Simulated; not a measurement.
# Geometry relaxation, with input and output: TiO2 (part 3 of 3)

TiO2 (Pbcn, 12 atoms in the cell); DFT PBE+U, scalar-relativistic, plane waves, PAW, Ueff = 4 eV on Ti d, no spin polarisation; cutoff 420 eV, 6×4×6 k-mesh, Gaussian smearing of 0.02 eV. The structure derives from a Materials Project entry.

Geometry of the input (Å; fractional positions):
```
4.5453  0.0000  0.0000
0.0000  5.5196  0.0000
0.0000  0.0000  4.9092
Ti 0.5000  0.6730  0.7500
Ti 0.0000  0.8270  0.2500
Ti 0.5000  0.3270  0.2500
Ti 0.0000  0.1730  0.7500
O  0.7285  0.6183  0.0814
O  0.2285  0.8817  0.9186
O  0.7715  0.8817  0.5814
O  0.2715  0.6183  0.4186
O  0.7285  0.3817  0.5814
O  0.2285  0.1183  0.4186
O  0.7715  0.1183  0.0814
O  0.2715  0.3817  0.9186
```

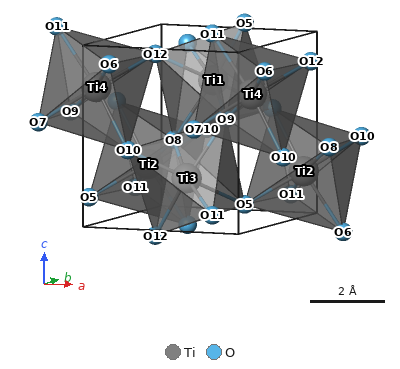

*The geometry at step 5 of the log (polyhedral view of the cell of the calculation, seen slightly off an axis; polyhedra are completed across the faces of the cell; atoms are numbered from 1 in the order of the input).*

**Output, continued**
```
  k-point 2: bands = ["-48.7261", "-48.7131", "-48.7099", "-48.7082", "-25.0408", "-25.0236", "-25.0176", "-24.9313", "-24.9222", "-24.8678", "-24.8673", "-24.8598", "-24.8589", "-24.8551", "-24.8443", "-24.8211", "-8.5713", "-7.8531", "-7.5725", "-7.4926", "-7.3100", "-7.1932", "-7.1932", "-7.1752", "4.1681", "4.2470", "4.6280", "4.8705", "4.8944", "5.1096", "5.2622", "5.4237", "5.6804", "6.0109", "6.1411", "6.3062", "6.6705", "6.7450", "6.9587", "7.0424", "7.1642", "7.3629", "7.8684", "8.1474", "8.1482", "8.6238", "8.6257", "8.7432", "11.8734", "11.9009", "12.0956", "12.1390", "12.4061", "12.4772", "12.5210", "12.7634", "13.0379", "13.0476", "13.1208", "13.3682"]
  k-point 47: bands = ["-48.7120", "-48.7120", "-48.7120", "-48.7120", "-25.0283", "-25.0283", "-25.0283", "-25.0283", "-24.8658", "-24.8658", "-24.8658", "-24.8658", "-24.8354", "-24.8354", "-24.8354", "-24.8354", "-7.7900", "-7.7900", "-7.7900", "-7.7900", "-7.3122", "-7.3122", "-7.3122", "-7.3122", "4.4462", "4.4462", "4.4462", "4.4462", "5.1377", "5.1377", "5.1377", "5.1377", "6.1507", "6.1507", "6.1507", "6.1507", "7.1015", "7.1015", "7.1015", "7.1015", "7.6637", "7.6637", "7.6637", "7.6637", "8.1382", "8.1382", "8.1382", "8.1382", "12.0902", "12.0902", "12.0902", "12.0902", "12.4987", "12.4987", "12.4987", "12.4987", "12.9040", "12.9040", "12.9040", "12.9040"]
Occupation matrices written to [file]
--- Relaxed structure (7 steps of the walk, 7 accepted, 2 SCFs on fresh bases) ---
  F+E_penalty+E_count = -14541.44488899 eV   max|allowed force component| = 9.907e-4 eV/Å   (the final SCF, on the basis selected at the relaxed cell)
  cell:  # Å, volume = 127.0199 Å³
    - [4.5912266242018855, 0.0, 0.0]
    - [0.0, 5.558795395333036, 0.0]
    - [0.0, 0.0, 4.976939885025015]
  atoms:
    - { symbol: Ti, position: [0.5, 0.6698259023776261, 0.7500000000000001] }
    - { symbol: Ti, position: [3.975499795849963e-21, 0.8301740976223739, 0.25] }
    - { symbol: Ti, position: [0.5, 0.33017409762237404, 0.25] }
    - { symbol: Ti, position: [3.975499795849963e-21, 0.16982590237762604, 0.7500000000000001] }
    - { symbol: O, position: [0.7272105708383294, 0.617503321406387, 0.08110055949254814] }
    - { symbol: O, position: [0.22721057083832943, 0.8824966785936129, 0.9188994405074516] }
    - { symbol: O, position: [0.7727894291616706, 0.8824966785936129, 0.581100559492548] }
    - { symbol: O, position: [0.27278942916167054, 0.617503321406387, 0.41889944050745204] }
    - { symbol: O, position: [0.7272105708383294, 0.382496678593613, 0.581100559492548] }
    - { symbol: O, position: [0.22721057083832943, 0.11750332140638713, 0.41889944050745204] }
    - { symbol: O, position: [0.7727894291616706, 0.11750332140638713, 0.08110055949254814] }
    - { symbol: O, position: [0.27278942916167054, 0.382496678593613, 0.9188994405074516] }
```

**Trajectory as extended XYZ (Å, eV, eV/Å), 9 frames, from step=1 to step=9**
```
12
Lattice="4.5454 0.0000 0.0000 0.0000 5.5196 0.0000 0.0000 0.0000 4.9092" Properties=species:S:1:pos:R:3:forces:R:3 step=1 energy=-14541.34259 pressure_GPa=7.74
Ti    2.2727    3.7147    3.6819    0.0000  -0.1727   0.0000
Ti    0.0000    4.5648    1.2273    0.0000   0.1727   0.0000
Ti    2.2727    1.8050    1.2273    0.0000   0.1727   0.0000
Ti    0.0000    0.9548    3.6819    0.0000  -0.1727   0.0000
O     3.3115    3.4126    0.3994   -0.0636  -0.1903  -0.0219
O     1.0388    4.8668    4.5098   -0.0636   0.1903   0.0219
O     3.5065    4.8668    2.8540    0.0636   0.1903  -0.0219
O     1.2338    3.4126    2.0552    0.0636  -0.1903   0.0219
O     3.3115    2.1070    2.8540   -0.0636   0.1903  -0.0219
O     1.0388    0.6528    2.0552   -0.0636  -0.1903   0.0219
O     3.5065    0.6528    0.3994    0.0636  -0.1903  -0.0219
O     1.2338    2.1070    4.5098    0.0636   0.1903   0.0219
12
Lattice="4.5780 0.0000 0.0000 0.0000 5.5548 0.0000 0.0000 0.0000 4.9564" Properties=species:S:1:pos:R:3:forces:R:3 step=2 energy=-14541.41602 pressure_GPa=1.87
Ti    2.2890    3.7389    3.7173    0.0000  -0.1395   0.0000
Ti    0.0000    4.5932    1.2391    0.0000   0.1395   0.0000
Ti    2.2890    1.8158    1.2391    0.0000   0.1395   0.0000
Ti    0.0000    0.9615    3.7173    0.0000  -0.1395   0.0000
O     3.3313    3.4353    0.4024   -0.0396  -0.0998  -0.0151
O     1.0424    4.8969    4.5539   -0.0396   0.0998   0.0151
O     3.5356    4.8969    2.8806    0.0396   0.0998  -0.0151
O     1.2466    3.4353    2.0758    0.0396  -0.0998   0.0151
O     3.3313    2.1195    2.8806   -0.0396   0.0998  -0.0151
O     1.0424    0.6579    2.0758   -0.0396  -0.0998   0.0151
O     3.5356    0.6579    0.4024    0.0396  -0.0998  -0.0151
O     1.2466    2.1195    4.5539    0.0396   0.0998   0.0151
12
Lattice="4.5937 0.0000 0.0000 0.0000 5.5631 0.0000 0.0000 0.0000 4.9674" Properties=species:S:1:pos:R:3:forces:R:3 step=3 energy=-14541.41976 pressure_GPa=0.04
Ti    2.2968    3.7432    3.7255    0.0000  -0.1053   0.0000
Ti    0.0000    4.6014    1.2418    0.0000   0.1053   0.0000
Ti    2.2968    1.8199    1.2418    0.0000   0.1053   0.0000
Ti    0.0000    0.9616    3.7255    0.0000  -0.1053   0.0000
O     3.3429    3.4379    0.4025   -0.0425  -0.0546  -0.0122
O     1.0461    4.9067    4.5649   -0.0425   0.0546   0.0122
O     3.5476    4.9067    2.8862    0.0425   0.0546  -0.0122
O     1.2507    3.4379    2.0812    0.0425  -0.0546   0.0122
O     3.3429    2.1252    2.8862   -0.0425   0.0546  -0.0122
O     1.0461    0.6563    2.0812   -0.0425  -0.0546   0.0122
O     3.5476    0.6563    0.4025    0.0425  -0.0546  -0.0122
O     1.2507    2.1252    4.5649    0.0425   0.0546   0.0122
12
Lattice="4.5894 0.0000 0.0000 0.0000 5.5508 0.0000 0.0000 0.0000 4.9767" Properties=species:S:1:pos:R:3:forces:R:3 step=4 energy=-14541.42384 pressure_GPa=0.16
Ti    2.2947    3.7162    3.7325    0.0000   0.0143   0.0000
Ti    0.0000    4.6100    1.2442    0.0000  -0.0143   0.0000
Ti    2.2947    1.8346    1.2442    0.0000  -0.0143   0.0000
Ti    0.0000    0.9408    3.7325    0.0000   0.0143   0.0000
O     3.3335    3.4260    0.4042    0.0514   0.0236   0.0045
O     1.0388    4.9002    4.5725    0.0514  -0.0236  -0.0045
O     3.5506    4.9002    2.8926   -0.0514  -0.0236   0.0045
O     1.2559    3.4260    2.0842   -0.0514   0.0236  -0.0045
O     3.3335    2.1248    2.8926    0.0514  -0.0236   0.0045
O     1.0388    0.6506    2.0842    0.0514   0.0236  -0.0045
O     3.5506    0.6506    0.4042   -0.0514   0.0236   0.0045
O     1.2559    2.1248    4.5725   -0.0514  -0.0236  -0.0045
12
Lattice="4.5877 0.0000 0.0000 0.0000 5.5558 0.0000 0.0000 0.0000 4.9768" Properties=species:S:1:pos:R:3:forces:R:3 step=5 energy=-14541.42420 pressure_GPa=-0.03
Ti    2.2939    3.7172    3.7326    0.0000   0.0171   0.0000
Ti    0.0000    4.6164    1.2442    0.0000  -0.0171   0.0000
Ti    2.2939    1.8385    1.2442    0.0000  -0.0171   0.0000
Ti    0.0000    0.9394    3.7326    0.0000   0.0171   0.0000
O     3.3389    3.4306    0.4039   -0.0287  -0.0034  -0.0084
O     1.0450    4.9031    4.5729   -0.0287   0.0034   0.0084
O     3.5427    4.9031    2.8923    0.0287   0.0034  -0.0084
O     1.2488    3.4306    2.0845    0.0287  -0.0034   0.0084
O     3.3389    2.1252    2.8923   -0.0287   0.0034  -0.0084
O     1.0450    0.6527    2.0845   -0.0287  -0.0034   0.0084
O     3.5427    0.6527    0.4039    0.0287  -0.0034  -0.0084
O     1.2488    2.1252    4.5729    0.0287   0.0034   0.0084
12
Lattice="4.5883 0.0000 0.0000 0.0000 5.5582 0.0000 0.0000 0.0000 4.9748" Properties=species:S:1:pos:R:3:forces:R:3 step=6 energy=-14541.42454 pressure_GPa=-0.01
Ti    2.2942    3.7226    3.7311    0.0000   0.0004   0.0000
Ti    0.0000    4.6147    1.2437    0.0000  -0.0004   0.0000
Ti    2.2942    1.8356    1.2437    0.0000  -0.0004   0.0000
Ti    0.0000    0.9435    3.7311    0.0000   0.0004   0.0000
O     3.3369    3.4319    0.4038    0.0002   0.0004  -0.0031
O     1.0428    4.9053    4.5710    0.0002  -0.0004   0.0031
O     3.5455    4.9053    2.8912   -0.0002  -0.0004  -0.0031
O     1.2514    3.4319    2.0836   -0.0002   0.0004   0.0031
O     3.3369    2.1262    2.8912    0.0002  -0.0004  -0.0031
O     1.0428    0.6528    2.0836    0.0002   0.0004   0.0031
O     3.5455    0.6528    0.4038   -0.0002   0.0004  -0.0031
O     1.2514    2.1262    4.5710   -0.0002  -0.0004   0.0031
12
Lattice="4.5883 0.0000 0.0000 0.0000 5.5582 0.0000 0.0000 0.0000 4.9748" Properties=species:S:1:pos:R:3:forces:R:3 step=7 energy=-14541.44489 pressure_GPa=0.27
Ti    2.2942    3.7226    3.7311    0.0000   0.0005   0.0000
Ti    0.0000    4.6147    1.2437    0.0000  -0.0005   0.0000
Ti    2.2942    1.8356    1.2437    0.0000  -0.0005   0.0000
Ti    0.0000    0.9435    3.7311    0.0000   0.0005   0.0000
O     3.3369    3.4319    0.4038   -0.0002   0.0003  -0.0030
O     1.0428    4.9053    4.5710   -0.0002  -0.0003   0.0030
O     3.5455    4.9053    2.8912    0.0002  -0.0003  -0.0030
O     1.2514    3.4319    2.0836    0.0002   0.0003   0.0030
O     3.3369    2.1262    2.8912   -0.0002  -0.0003  -0.0030
O     1.0428    0.6528    2.0836   -0.0002   0.0003   0.0030
O     3.5455    0.6528    0.4038    0.0002   0.0003  -0.0030
O     1.2514    2.1262    4.5710    0.0002  -0.0003   0.0030
12
Lattice="4.5912 0.0000 0.0000 0.0000 5.5588 0.0000 0.0000 0.0000 4.9769" Properties=species:S:1:pos:R:3:forces:R:3 step=8 energy=-14541.44436 pressure_GPa=0.01
Ti    2.2956    3.7234    3.7327    0.0000  -0.0008   0.0000
Ti    0.0000    4.6148    1.2442    0.0000   0.0008   0.0000
Ti    2.2956    1.8354    1.2442    0.0000   0.0008   0.0000
Ti    0.0000    0.9440    3.7327    0.0000  -0.0008   0.0000
O     3.3388    3.4326    0.4036   -0.0005   0.0010  -0.0002
O     1.0432    4.9056    4.5733   -0.0005  -0.0010   0.0002
O     3.5481    4.9056    2.8921    0.0005  -0.0010  -0.0002
O     1.2524    3.4326    2.0848    0.0005   0.0010   0.0002
O     3.3388    2.1262    2.8921   -0.0005  -0.0010  -0.0002
O     1.0432    0.6532    2.0848   -0.0005   0.0010   0.0002
O     3.5481    0.6532    0.4036    0.0005   0.0010  -0.0002
O     1.2524    2.1262    4.5733    0.0005  -0.0010   0.0002
12
Lattice="4.5912 0.0000 0.0000 0.0000 5.5588 0.0000 0.0000 0.0000 4.9769" Properties=species:S:1:pos:R:3:forces:R:3 step=9 energy=-14541.44489 pressure_GPa=0.02
Ti    2.2956    3.7234    3.7327    0.0000  -0.0008   0.0000
Ti    0.0000    4.6148    1.2442    0.0000   0.0008   0.0000
Ti    2.2956    1.8354    1.2442    0.0000   0.0008   0.0000
Ti    0.0000    0.9440    3.7327    0.0000  -0.0008   0.0000
O     3.3388    3.4326    0.4036   -0.0005   0.0010  -0.0002
O     1.0432    4.9056    4.5733   -0.0005  -0.0010   0.0002
O     3.5481    4.9056    2.8921    0.0005  -0.0010  -0.0002
O     1.2524    3.4326    2.0848    0.0005   0.0010   0.0002
O     3.3388    2.1262    2.8921   -0.0005  -0.0010  -0.0002
O     1.0432    0.6532    2.0848   -0.0005   0.0010   0.0002
O     3.5481    0.6532    0.4036    0.0005   0.0010  -0.0002
O     1.2524    2.1262    4.5733    0.0005  -0.0010   0.0002
```

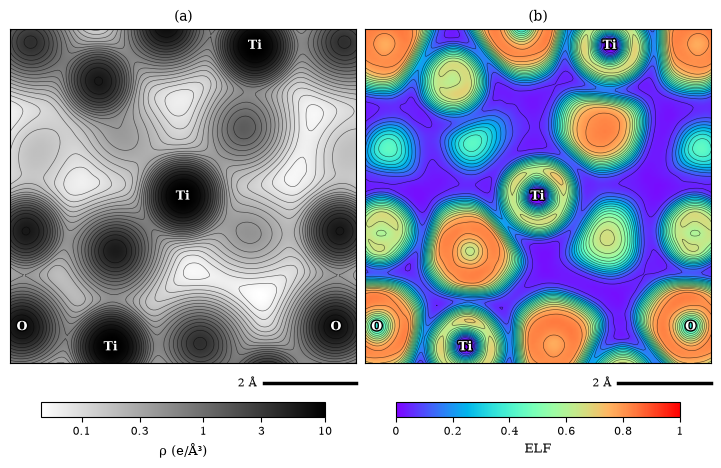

*(a) valence electron density; (b) electron localisation function on the (111) plane of the conventional cell.*

Atoms in the plane: Ti and O. Ti–O (1.97 Å): ρ is about 0.7 e/Å³ halfway; the ELF is about 0.25 at the midpoint. Away from the nuclei the density in this plane falls to 0.05 e/Å³ at its lowest. The strong features right at Ti lie inside the PAW spheres (semicore, d or f shells) and say nothing about bonding. The fields are those of the smooth PAW valence density.

**Results in brief**

```tsv
quantity	value
outcome	converged
space group (tolerance 0.01 Å)	Pbcn (60)
electrons treated	96
free energy	−14541.4449 eV
Fermi energy	10.367 eV
gap on the k-point mesh	2.90 eV
pressure	0.02 GPa
final volume	127.02 Å³
largest force (length of the vector) at the end	0.001 eV/Å
final cell	a = 4.591 Å, b = 5.559 Å, c = 4.977 Å, α = 90.00°, β = 90.00°, γ = 90.00°
hardware	8 threads of an x86-64 CPU, shared host
wall time	29 s (CPU time 2.7 min)
peak memory	1 GiB
```
